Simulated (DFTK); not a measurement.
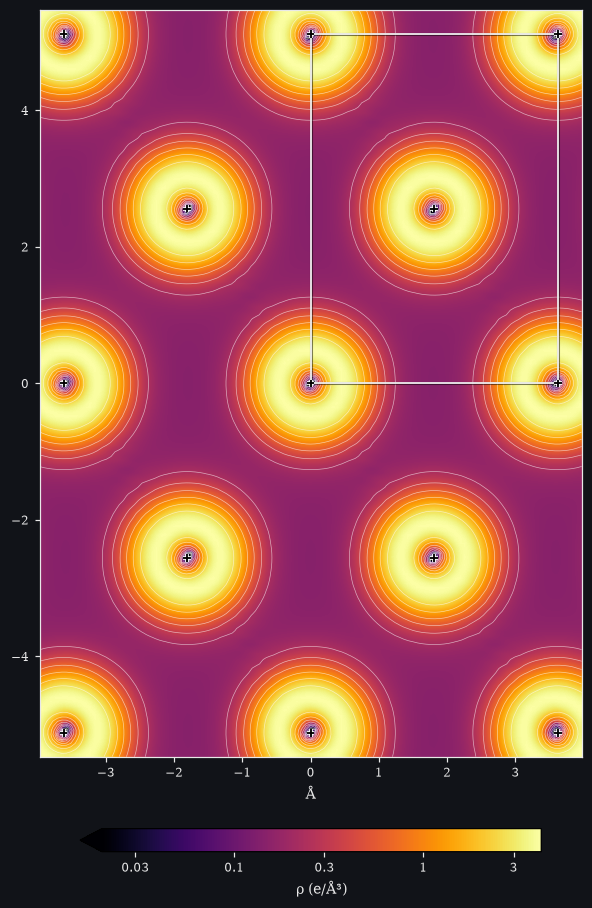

The valence charge density (pseudo) on a plane through atoms (crosses mark nuclei in the plane).

These are results of Kohn-Sham DFT of a periodic cell, PBE, dojo.nc.sr.PBE.v0_4_1.standard.upf in DFTK 0.8.2, not measurements.

Candidates:
A. NbIr, a = 2.85 Å, b = 2.85 Å, c = 3.86 Å, α = 90.00°, β = 90.00°, γ = 90.00°. Space group P4/mmm; computed pressure about 6 GPa in this cell.
B. Ir, a = 2.71 Å, b = 2.71 Å, c = 3.75 Å, α = 90.00°, β = 90.00°, γ = 90.00°. Space group I4/mmm; changed on purpose from its base cell (strain = -0.02); computed pressure about 21 GPa in this cell.
C. Zr, a = 3.62 Å, b = 3.62 Å, c = 3.62 Å, α = 90.00°, β = 90.00°, γ = 90.00°. Space group Im-3m; computed pressure about −3 GPa in this cell.

Question: Which system is this?

Answer: Candidate C: Zr on the (011̄) plane of the conventional cell, which holds Zr. Zr–Zr (3.14 Å): the density is about 0.17 e/Å³ at the midpoint.

Run times: 3 timed runs behind this (PBE single point) needed 75 s to 4.1 min of wall time each, on one thread of Intel Xeon Platinum 8259CL (Skylake/Cascade Lake) or Intel Xeon Platinum 8375C (Ice Lake). Launch command: `julia --threads=1 run.jl`. The hosts were shared with other jobs, which can slow a run.
